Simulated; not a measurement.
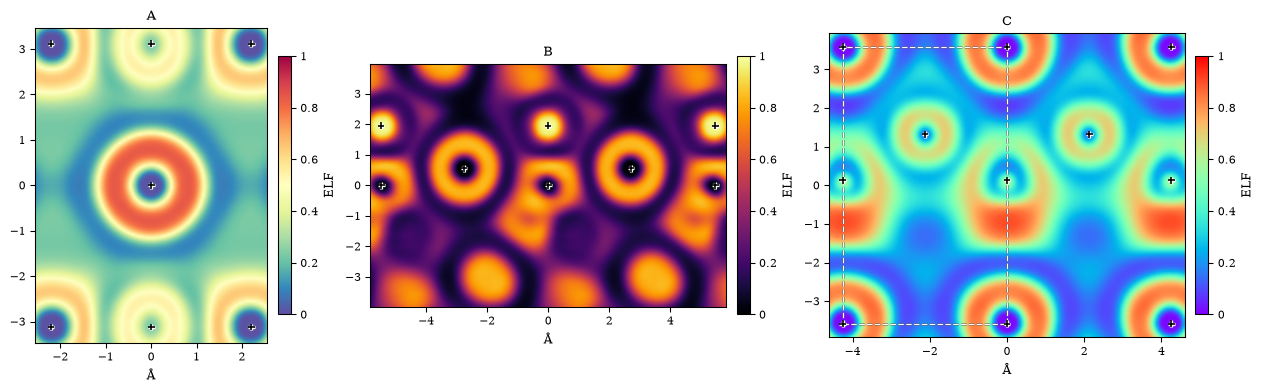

The ELF of 3 systems, each on a plane through atoms (crosses mark nuclei in the plane).

Level of theory: DFT PBE, scalar-relativistic, plane waves, PAW.

System 1: LaCoC2, the (010) plane of the conventional cell. Space group Cc; a structure from a database of computed crystals, not necessarily the ambient phase; computed without spin polarisation.

System 2: LaBPd3, the (011) plane of the conventional cell. Space group Pm-3m; a generated structure, not necessarily the stable one.

```cif
data_structure
_symmetry_space_group_name_H-M 'P 1'
_symmetry_Int_Tables_number 1
_cell_length_a 4.4121
_cell_length_b 4.4121
_cell_length_c 4.4121
_cell_angle_alpha 90.000
_cell_angle_beta 90.000
_cell_angle_gamma 90.000
_cell_volume 85.89
loop_
_atom_site_label
_atom_site_type_symbol
_atom_site_fract_x
_atom_site_fract_y
_atom_site_fract_z
_atom_site_occupancy
La1 La 0.00000 0.00000 0.00000 1
Pd1 Pd 0.00000 0.50000 0.50000 1
Pd2 Pd 0.50000 0.00000 0.50000 1
Pd3 Pd 0.50000 0.50000 0.00000 1
B1 B 0.50000 0.50000 0.50000 1
```

System 3: LaSiRu, the (010) plane of the conventional cell. Space group P4/nmm; computed without spin polarisation.

```
La Si Ru
1.0
     4.25355    0.00000    0.00000
     0.00000    4.25355    0.00000
     0.00000    0.00000    7.17643
La Si Ru
2 2 2
Direct
  0.50000 0.00000 0.68420
  0.00000 0.50000 0.31580
  0.50000 0.00000 0.16592
  0.00000 0.50000 0.83408
  0.00000 0.00000 0.00000
  0.50000 0.50000 0.00000
```

Q: Which map belongs to which system?

A: Panel A is system 2, LaBPd3: the plane holds La, Pd and B. B–Pd (2.21 Å): the ELF peaks at about 0.65 in the valence shell of B, 0.7 Å from its nucleus, and is about 0.30 at the midpoint. Panel B is system 1, LaCoC2: the plane holds C, Co and La. Co–C (1.96 Å): the ELF peaks at about 0.85 in the valence shell of C, 0.6 Å from its nucleus, and is about 0.30 at the midpoint. Panel C is system 3, LaSiRu: the plane holds La, Si and Ru. Si–Ru (2.44 Å): the ELF peaks at about 0.65 in the valence shell of Si, 0.9 Å from its nucleus, and is about 0.40 at the midpoint.

Time and hardware: 3 timed runs behind this (PBE cell relaxation; inputs of 5 to 8 atoms) needed 2.6 to 44 s of wall time each, on 8 threads of Arm Neoverse V1. Launch command: `dft run input.yaml --threads 8 --pin off --max-ram 14336MiB --backend cpu --events-out ev --progress --plain --runs-dir out`. The hosts were shared, and the program was a development build.
